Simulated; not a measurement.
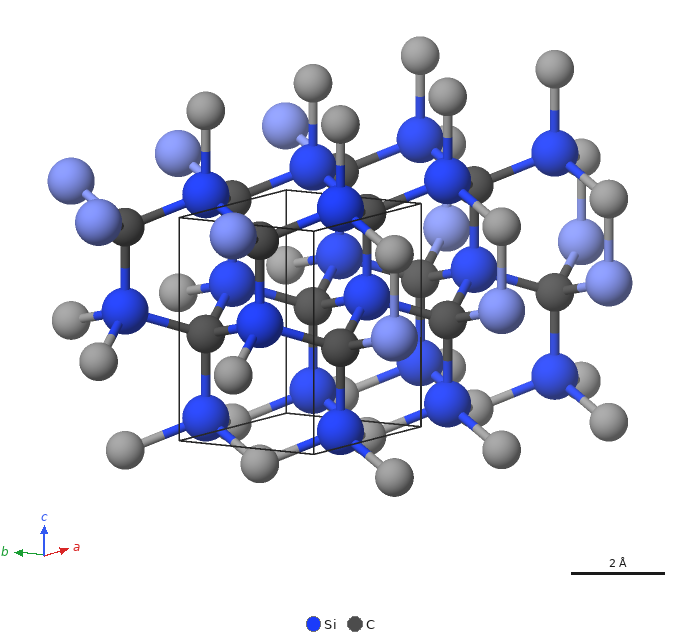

*The starting structure (ball-and-stick view of the cell of the calculation, repeated 3 × 2 × 1, seen at an oblique angle; neighbours outside the cell are drawn fainter). An atom can appear more than once, as a periodic image.*

Near neighbours in the periodic cell (some may lie outside the picture): Si has 4 C at 1.88 to 1.90 Å; C has 4 Si at 1.88 to 1.90 Å.

Run report: SiC, geometry relaxation

The run: geometry relaxation of SiC (P6₃mc, 4 atoms in the cell). Method and program: DFT r2SCAN, scalar-relativistic, plane waves, PAW, no spin polarisation.

The structure derives from a Materials Project entry.

### Log
```
Engine: dft, x86_64-unknown-linux-gnu
Pseudopotentials: kind: paw
Pseudopotential: Si, paw, valence charge 4, recommended cutoff 500 eV (meta_gga), Si.paw
Pseudopotential: C, paw, valence charge 4, recommended cutoff 500 eV (meta_gga), C.paw
Functional definition: r2SCAN
  parameter k0 = 0.174
  parameter k1 = 0.065
  parameter a1 = 4.9479
  exchange = r2scan_x(k0 = k0, k1 = k1, a1 = a1)
  correlation = r2scan_c
Crystal: 4 atoms, lattice volume = 41.275 Å³
Basis set: ecut = 500 eV, 1099 PW (Γ), exchange–correlation on 96×96×160 points (64 copies of the dense FFT grid, shifted against one another)
Bands: 12, of which v1, the nominal top of the filled ones, is band 8 counted from 1 (7 counted from 0)
Symmetry: 12 space group operations
Space group: P63mc (ITA 186), of the structure as read, at distance tolerance 3.5e-5 Å
k-points: 76 of 864 (time reversal used)
Non-local potential: Si, projectors of the file, l = 0: 2, l = 1: 2, l = 2: 2
Non-local potential: C, projectors of the file, l = 0: 2, l = 1: 2, l = 2: 1
PAW form: soft (Blöchl's): semilocal exchange-correlation on the pseudo side does not see the compensation charge
PAW frozen core: Si, regenerated for the run's functional (the file was generated under x = pbe(κ = 0.804, μ = 0.2195149727645171), c = pbe(β = 0.06672455060314922))
PAW frozen core: C, regenerated for the run's functional (the file was generated under x = pbe(κ = 0.804, μ = 0.2195149727645171), c = pbe(β = 0.06672455060314922))
PAW one-centre angular grid: Si, 302 points (default); XC on 160 Gauss nodes
PAW one-centre angular grid: C, 302 points (default); XC on 239 of its mesh's 2573 points in the sphere
Initial density: superposition of atomic densities (neutral atoms: chi_scale 0, normalization atom), corrected by the library's trained network
Initial wavefunctions: pseudopotential atomic-orbital guess
Functional: x = r2scan, c = r2scan; τ floored in thin density (d = 2e-4 eV/Å³)
SCF iter   1: F=—  HF=-1782.561650 eV  |F-HF|=—  |Δ(HF+E_count)|=         —  Δρ=5.86e-3  dr2=9.15e-3  dr2_τ=3.92e-1  ethr=1.77e-3  ⟨swp⟩=5.9  Hψ=6345  notcnv=0
preconditioner: auto → none  [insulator: Δε(μ)=2.617 eV  Ē_g=12.771 eV  σ=0.020 eV  W_gap=1.00  n_scr=2 (ndim 8)  ℏωp=23.1 eV  f_vac=0.000  D(μ)=0.00/eV (n_scr^D=0)  ε∞_Penn≈4.3]
SCF iter   2: F=—  HF=-1782.651781 eV  |F-HF|=—  |Δ(HF+E_count)|=   9.01e-2  Δρ=4.03e-3  dr2=3.59e-3  dr2_τ=6.57e-5  ethr=5.72e-5  ⟨swp⟩=3.0  Hψ=2689  notcnv=0
SCF iter   3: F=—  HF=-1782.651687 eV  |F-HF|=—  |Δ(HF+E_count)|=   9.39e-5  Δρ=1.26e-3  dr2=5.76e-4  dr2_τ=1.04e-5  ethr=2.25e-5  ⟨swp⟩=2.0  Hψ=1785  notcnv=0
SCF iter   4: F=—  HF=-1782.651735 eV  |F-HF|=—  |Δ(HF+E_count)|=   4.89e-5  Δρ=1.84e-4  dr2=9.25e-6  dr2_τ=2.69e-6  ethr=3.60e-6  ⟨swp⟩=2.0  Hψ=1527  notcnv=0
SCF iter   5: F=—  HF=-1782.651734 eV  |F-HF|=—  |Δ(HF+E_count)|=   1.07e-6  Δρ=6.26e-5  dr2=9.96e-7  dr2_τ=3.99e-8  ethr=5.78e-8  ⟨swp⟩=2.0  Hψ=1480  notcnv=0
SCF iter   6: F=-1782.651735 eV  HF=-1782.651735 eV  |F-HF|=1.25e-8  |Δ(HF+E_count)|=   3.56e-7  Δρ=1.88e-5  dr2=9.39e-8  dr2_τ=1.10e-9  ethr=6.25e-10  ⟨swp⟩=6.5  Hψ=5794  notcnv=0
SCF 1 converged in 6 iterations: F = -1782.651735 eV  dr2 = 9.39e-8
  greatest PAW one-centre occupation: 0.659 electrons in one spin orbital (limit 2), on the C atom at site 3 (counted from 0), in its partial waves of l = 0
relax step   1: F+E_penalty+E_count = -1782.65173478 eV  Δ(F+E_penalty+E_count) = +0.000e0 eV  max|allowed force component| = 2.710e-4 eV/Å  Δτ_max = 0.0000 Å  P = +0.406 GPa  Ω = 41.275 Å³  (6 SCF iters, dr2 threshold 1.00e-7 eV, accepted)
Crystal: 4 atoms, lattice volume = 41.315 Å³
Initial density: handed on by an earlier stage of this run
Initial wavefunctions: those handed on with the density
iter 1 solved again at ethr=1.80e-7 eV; its pass at ethr=3.10e-3 eV (dr2=2.88e-5 eV) is discarded
SCF iter   1: F=—  HF=-1782.651802 eV  |F-HF|=—  |Δ(HF+E_count)|=         —  Δρ=2.27e-4  dr2=2.69e-5  dr2_τ=7.50e-6  ethr=1.80e-7  ⟨swp⟩=1.0  Hψ=5770  notcnv=0
preconditioner: auto → none  [insulator: Δε(μ)=2.648 eV  Ē_g=12.756 eV  σ=0.020 eV  W_gap=1.00  n_scr=2 (ndim 8)  ℏωp=23.1 eV  f_vac=0.000  D(μ)=0.00/eV (n_scr^D=0)  ε∞_Penn≈4.3]
SCF iter   2: F=—  HF=-1782.651803 eV  |F-HF|=—  |Δ(HF+E_count)|=   5.25e-7  Δρ=4.83e-5  dr2=6.47e-7  dr2_τ=5.72e-7  ethr=1.68e-7  ⟨swp⟩=2.0  Hψ=1472  notcnv=0
SCF iter   3: F=-1782.651803 eV  HF=-1782.651803 eV  |F-HF|=3.22e-8  |Δ(HF+E_count)|=   2.62e-7  Δρ=2.22e-5  dr2=1.51e-7  dr2_τ=4.20e-9  ethr=2.50e-9  ⟨swp⟩=9.1  Hψ=6615  notcnv=0
SCF 2 converged in 3 iterations: F = -1782.651803 eV  dr2 = 1.51e-7
relax step   2: F+E_penalty+E_count = -1782.65180332 eV  Δ(F+E_penalty+E_count) = -6.854e-5 eV  max|allowed force component| = 2.073e-4 eV/Å  Δτ_max = 0.0000 Å  P = +0.183 GPa  Ω = 41.315 Å³  energy of the carried Pulay correction = -5.073e-6 eV  (3 SCF iters, dr2 threshold 4.00e-7 eV, accepted)
Crystal: 4 atoms, lattice volume = 41.348 Å³
iter 1 solved again at ethr=1.28e-7 eV; its pass at ethr=3.10e-3 eV (dr2=2.06e-5 eV) is discarded
SCF iter   1: F=—  HF=-1782.651817 eV  |F-HF|=—  |Δ(HF+E_count)|=         —  Δρ=1.90e-4  dr2=1.92e-5  dr2_τ=5.32e-6  ethr=1.28e-7  ⟨swp⟩=1.0  Hψ=5783  notcnv=0
preconditioner: auto → none  [insulator: Δε(μ)=2.649 eV  Ē_g=12.750 eV  σ=0.020 eV  W_gap=1.00  n_scr=2 (ndim 8)  ℏωp=23.1 eV  f_vac=0.000  D(μ)=0.00/eV (n_scr^D=0)  ε∞_Penn≈4.3]
SCF iter   2: F=—  HF=-1782.651818 eV  |F-HF|=—  |Δ(HF+E_count)|=   7.21e-7  Δρ=4.63e-5  dr2=6.48e-7  dr2_τ=3.91e-7  ethr=1.20e-7  ⟨swp⟩=2.0  Hψ=1469  notcnv=0
SCF iter   3: F=—  HF=-1782.651818 eV  |F-HF|=—  |Δ(HF+E_count)|=   1.97e-7  Δρ=2.04e-5  dr2=1.36e-7  dr2_τ=4.36e-9  ethr=5.59e-10  ⟨swp⟩=9.0  Hψ=6586  notcnv=0
SCF iter   4: F=-1782.651818 eV  HF=-1782.651818 eV  |F-HF|=8.11e-10  |Δ(HF+E_count)|=   3.33e-8  Δρ=2.54e-6  dr2=1.93e-9  dr2_τ=1.17e-10  ethr=5.59e-10  ⟨swp⟩=7.9  Hψ=5095  notcnv=0
SCF 3 converged in 4 iterations: F = -1782.651818 eV  dr2 = 1.93e-9
relax step   3: F+E_penalty+E_count = -1782.65181820 eV  Δ(F+E_penalty+E_count) = -1.488e-5 eV  max|allowed force component| = 9.395e-5 eV/Å  Δτ_max = 0.0000 Å  P = +0.000 GPa  Ω = 41.348 Å³  energy of the carried Pulay correction = -9.277e-6 eV  (4 SCF iters, dr2 threshold 8.94e-8 eV, accepted)
Initial wavefunctions: pseudopotential atomic-orbital guess (no wavefunctions were taken with the density)
iter 1 solved again at ethr=4.20e-8 eV; its pass at ethr=3.10e-3 eV (dr2=6.72e-6 eV) is discarded
SCF iter   1: F=—  HF=-1782.651828 eV  |F-HF|=—  |Δ(HF+E_count)|=         —  Δρ=3.31e-6  dr2=2.03e-9  dr2_τ=4.45e-10  ethr=4.20e-8  ⟨swp⟩=3.3  Hψ=9024  notcnv=0
preconditioner: auto → none  [insulator: Δε(μ)=2.652 eV  Ē_g=12.751 eV  σ=0.020 eV  W_gap=1.00  n_scr=2 (ndim 8)  ℏωp=23.1 eV  f_vac=0.000  D(μ)=0.00/eV (n_scr^D=0)  ε∞_Penn≈4.3]
SCF iter   2: F=—  HF=-1782.651828 eV  |F-HF|=—  |Δ(HF+E_count)|=   4.43e-7  Δρ=1.20e-6  dr2=1.59e-10  dr2_τ=2.41e-11  ethr=1.27e-11  ⟨swp⟩=2.9  Hψ=1756  notcnv=0
SCF iter   3: F=-1782.651828 eV  HF=-1782.651828 eV  |F-HF|=8.82e-11  |Δ(HF+E_count)|=  2.83e-10  Δρ=5.83e-7  dr2=3.24e-11  dr2_τ=1.04e-11  ethr=1.00e-12  ⟨swp⟩=6.9  Hψ=5006  notcnv=0
SCF 4 converged in 3 iterations: F = -1782.651828 eV  dr2 = 3.24e-11
relax step   4: F+E_penalty+E_count = -1782.65182804 eV  Δ(F+E_penalty+E_count) = -9.835e-6 eV  max|allowed force component| = 9.316e-5 eV/Å  Δτ_max = 0.0000 Å  P = +0.000 GPa  Ω = 41.348 Å³  stress off target by 1.14e-2 GPa  SCF on the basis re-selected at this cell (its energy is not comparable with the rows above)  (3 SCF iters)
```

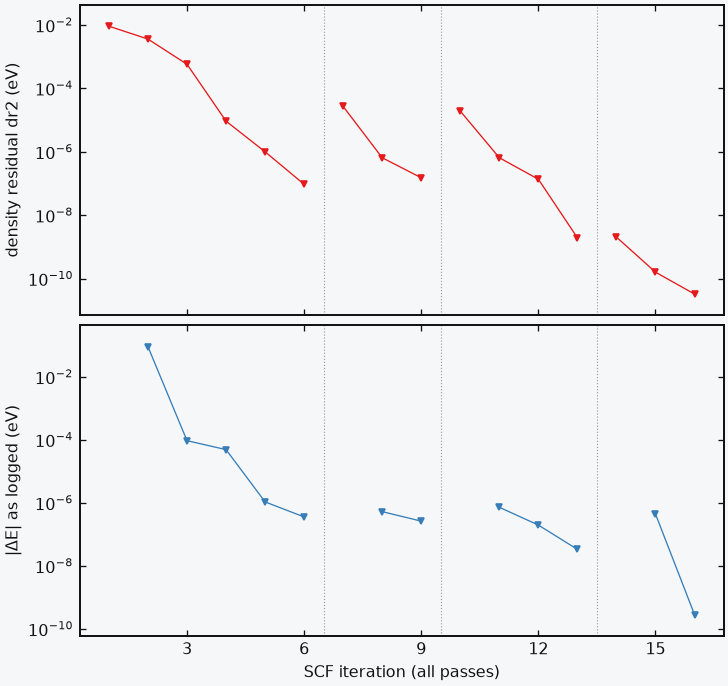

*Convergence of the self-consistent field: density residual dr2 and size of the energy change against the SCF iteration. The dotted lines part the SCF passes of the relaxation: geometry steps, rejected trials and re-solves on a re-selected basis.*

The passes take 6, 3, 4 and 3 iterations.

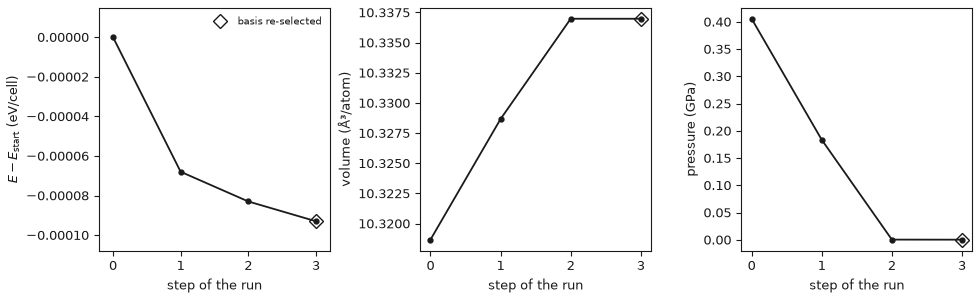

*Progress of the relaxation, step by step (the first geometry is step 0 here and step 1 in the log).*

The energy falls by 0.1 meV per cell of the calculation in 2 geometry steps. Largest force component: 0.00027 eV/Å at the start, under 0.0001 eV/Å at the end. The pressure goes from 0.41 to 0.00 GPa. No atom moves by more than 0.005 Å relative to the cell. The volume changes by +0.2 %, with a = b 3.074 → 3.075 Å (+0.1 %), c 5.045 → 5.048 Å (+0.1 %). The space group stays P6_3mc (No. 186). A last SCF at the same geometry on a re-selected plane-wave basis shifts the energy by next to nothing (0.0 meV per cell of the calculation). (Atoms are counted from 1 in the order of the input.)

```
basis re-selected at this cell: Δ(F+E_penalty+E_count) = -9.835e-6 eV, ΔP = -0.000 GPa vs the last step (what re-selecting the basis moved, of the pressure what is left beyond the Pulay correction that the steps carried, after the strain that the cell walked since its last selection, with what the two solves' SCF thresholds leave and, on support functions, any second-order correction that the steps lacked; it is no measure of the basis error at this ecutwfc). This SCF's stress stands 1.14e-2 GPa from its target on what of the cell is left free (relax.cell.stress_tol is 5.00e-2 GPa) and its largest allowed force component is 9.32e-5 eV/Å (relax.f_tol is 5.00e-3 eV/Å): within both
SCF converged after 3 iterations
Free energy (F): -1782.651828 eV
Harris-Foulkes:  -1782.651828 eV  (|F-HF|=8.82e-11)
Internal energy: -1782.651828 eV  (E = F + TS)
E sigma→0 (E₀):  -1782.651828 eV
Fermi energy:    10.851219 eV
--- Per-component energies (eV) ---
  E_band       = 51.172737
  E_kinetic    = 272.222388
  E_local      = -208.962968  (includes V_loc(G=0)·N_el)
  E_nonlocal   = 100.682424
  E_hartree    = 65.869342
  E_xc         = -202.782679
  E_vxc        = -237.377059  (∫ρ·V_xc dr)
  E_paw        = -1240.568587  (= ΣΔE_a)
  E_vpaw       = -18.273091  (= ΣTr[D̂ρ^β])
  E_aug_tail   = 0.000016  (compensation charges beyond the density's cutoff)
  E_vtau       = 11.142358  (kinetic-family band-sum trace: ∫τ·v_τ [+ j·A + Jᵃ·Aᵃ] dr)
  E_ewald      = -568.909350
  E_core_change = -0.202413  (= ΣΔE_core)
  E_smearing   = -0.000000  (= −TS)
  E_closure    = 0.000000  (closes the sum)
  Σ components = -1782.651828   (vs F -1782.651828, Δ=0.00e0)
--- Forces (eV/Å), atoms counted from 1 ---
  atom   1  Si    -0.00000000    -0.00000000    -0.00009503
  atom   2  Si     0.00000000     0.00000000    -0.00009503
  atom   3  C     -0.00000000    -0.00000000     0.00009130
  atom   4  C      0.00000000     0.00000000     0.00009130
  max |Σ_I F_I| component: 7.47e-6 eV/Å
--- Stress (GPa, compression-positive) ---
        0.006051       0.000000       0.000000
       -0.000000       0.006051      -0.000000
        0.000000      -0.000000      -0.011401
  P = ⅓ Tr σ = 0.0002 GPa (0.002 kbar)
--- Band table (eV; the first three rows and the last of 76) ---
  k-point 0: bands = ["-6.8295", "-3.2023", "0.5324", "8.1429", "8.1429", "9.4123", "9.5254", "9.5254", "14.8910", "16.2740", "16.7163", "16.7163"]
  k-point 1: bands = ["-6.6888", "-3.7334", "1.2939", "8.2226", "8.2226", "8.6447", "9.4175", "9.4175", "15.0210", "16.7598", "16.7598", "16.8559"]
  k-point 2: bands = ["-6.2713", "-4.7009", "2.9374", "6.9134", "8.4484", "8.4484", "9.1354", "9.1354", "15.4036", "16.7718", "16.9649", "16.9649"]
  k-point 75: bands = ["-1.9750", "-1.9750", "1.5323", "1.5323", "3.6994", "3.6994", "7.7052", "7.7052", "15.1091", "15.1091", "16.0819", "16.0819"]
--- Relaxed structure (3 steps of the walk, 3 accepted, 1 SCFs on fresh bases) ---
  F+E_penalty+E_count = -1782.65182804 eV   max|allowed force component| = 9.316e-5 eV/Å   (the final SCF, on the basis selected at the relaxed cell)
  cell:  # Å, volume = 41.3479 Å³
    - [3.0752975748495106, 1.8270196958133372e-33, -1.4273591373541697e-35]
    - [-1.5376487874247553, 2.663285824016352, 5.877938875996427e-20]
    - [-7.029134001657161e-35, 1.114145068434629e-19, 5.048341006706052]
  atoms:
    - { symbol: Si, position: [0.3333333333333333, 0.6666666666666666, 0.4996013827517668] }
    - { symbol: Si, position: [0.6666666666666665, 0.3333333333333333, 0.9996013827517667] }
    - { symbol: C, position: [0.3333333333333333, 0.6666666666666666, 0.8753986172482331] }
    - { symbol: C, position: [0.6666666666666665, 0.3333333333333333, 0.3753986172482332] }
```

### Trajectory as extended XYZ (Å, eV, eV/Å), 4 frames, from step=1 to step=4
```
4
Lattice="3.0735 0.0000 0.0000 -1.5368 2.6617 0.0000 0.0000 0.0000 5.0452" Properties=species:S:1:pos:R:3:forces:R:3 step=1 energy=-1782.65173 pressure_GPa=0.41
Si    0.0000    1.7745    2.5206    0.0000   0.0000  -0.0003
Si    1.5368    0.8872    5.0432    0.0000   0.0000  -0.0003
C     0.0000    1.7745    4.4166    0.0000   0.0000   0.0003
C     1.5368    0.8872    1.8940    0.0000   0.0000   0.0003
4
Lattice="3.0745 0.0000 0.0000 -1.5373 2.6626 0.0000 0.0000 0.0000 5.0468" Properties=species:S:1:pos:R:3:forces:R:3 step=2 energy=-1782.65180 pressure_GPa=0.18
Si    0.0000    1.7751    2.5214    0.0000   0.0000   0.0002
Si    1.5373    0.8875    5.0448    0.0000   0.0000   0.0002
C     0.0000    1.7751    4.4180    0.0000   0.0000  -0.0002
C     1.5373    0.8875    1.8946    0.0000   0.0000  -0.0002
4
Lattice="3.0753 0.0000 0.0000 -1.5376 2.6633 0.0000 0.0000 0.0000 5.0483" Properties=species:S:1:pos:R:3:forces:R:3 step=3 energy=-1782.65182 pressure_GPa=0.00
Si    0.0000    1.7755    2.5222    0.0000   0.0000  -0.0001
Si    1.5376    0.8878    5.0463    0.0000   0.0000  -0.0001
C     0.0000    1.7755    4.4193    0.0000   0.0000   0.0001
C     1.5376    0.8878    1.8951    0.0000   0.0000   0.0001
4
Lattice="3.0753 0.0000 0.0000 -1.5376 2.6633 0.0000 0.0000 0.0000 5.0483" Properties=species:S:1:pos:R:3:forces:R:3 step=4 energy=-1782.65183 pressure_GPa=0.00
Si    0.0000    1.7755    2.5222    0.0000   0.0000  -0.0001
Si    1.5376    0.8878    5.0463    0.0000   0.0000  -0.0001
C     0.0000    1.7755    4.4193    0.0000   0.0000   0.0001
C     1.5376    0.8878    1.8951    0.0000   0.0000   0.0001
```

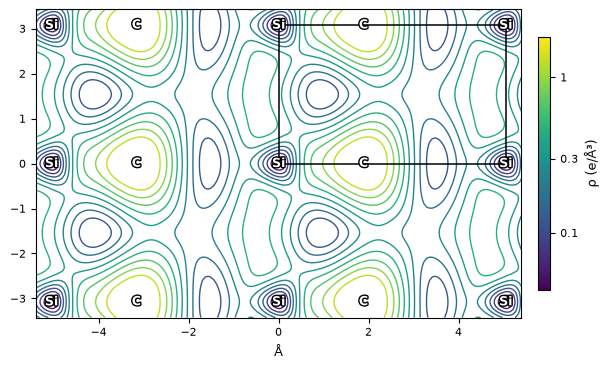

*Valence pseudo-density on the (11̄0) plane of the conventional cell.*

The section cuts through Si and C sites. Si–C (1.90 Å): the density is about 0.88 e/Å³ at the midpoint. Away from the nuclei the density in this plane falls to 0.09 e/Å³ at its lowest. The plotted fields are those of the smooth pseudo-waves, so they aren't physical inside the PAW spheres.

This output came from the following input.

### The input
```yaml
crystal:
  lattice:
    - [3.0735139282, 0.0, 0.0]
    - [-1.5367569641, 2.6617411407, 0.0]
    - [0.0, 0.0, 5.04524771]
  atoms:
    - { symbol: Si, position: [0.33333333, 0.66666667, 0.4996024] }
    - { symbol: Si, position: [0.66666667, 0.33333333, 0.9996024] }
    - { symbol: C, position: [0.33333333, 0.66666667, 0.8753976] }
    - { symbol: C, position: [0.66666667, 0.33333333, 0.3753976] }
basis:
  ecutwfc: 500
kpoints:
  mp_grid: { grid: [12, 12, 6] }
hamiltonian:
  xc: r2scan
scf:
  occupations: { method: gaussian, width: 0.02 }
output:
  forces: true
  stress: true
  eigenvalues: true
  write_density: true
  write_potential: true
  elf: true
  volumetric_format: npy
relax:
  adjacent_minimum: "off"
  f_tol: 0.005
  max_steps: 80
  cell: { stress_tol: 0.05 }
```

Run as:
```bash
dft run input.yaml --threads 1 --pin off --max-ram 2560MiB --backend cpu --events-out ev --progress --plain --runs-dir out
```

### Summary

| quantity | value |
| --- | --- |
| outcome | converged |
| space group (tolerance 0.01 Å) | P6₃mc (186) |
| electrons treated | 16 |
| free energy | −1782.6518 eV |
| Fermi energy | 10.851 eV |
| gap on the k-point mesh | 2.65 eV |
| pressure | 0.00 GPa |
| final volume | 41.35 Å³ |
| largest force (length of the vector) at the end | under 0.001 eV/Å |
| final cell | a = 3.075 Å, b = 3.075 Å, c = 5.048 Å, α = 90.00°, β = 90.00°, γ = 120.00° |
| hardware | 1 thread of Intel Xeon @ 2.50GHz (Skylake/Cascade Lake), 189 GiB of memory available, shared host |
| wall time | 57 s |
| peak memory | 0.49 GiB |
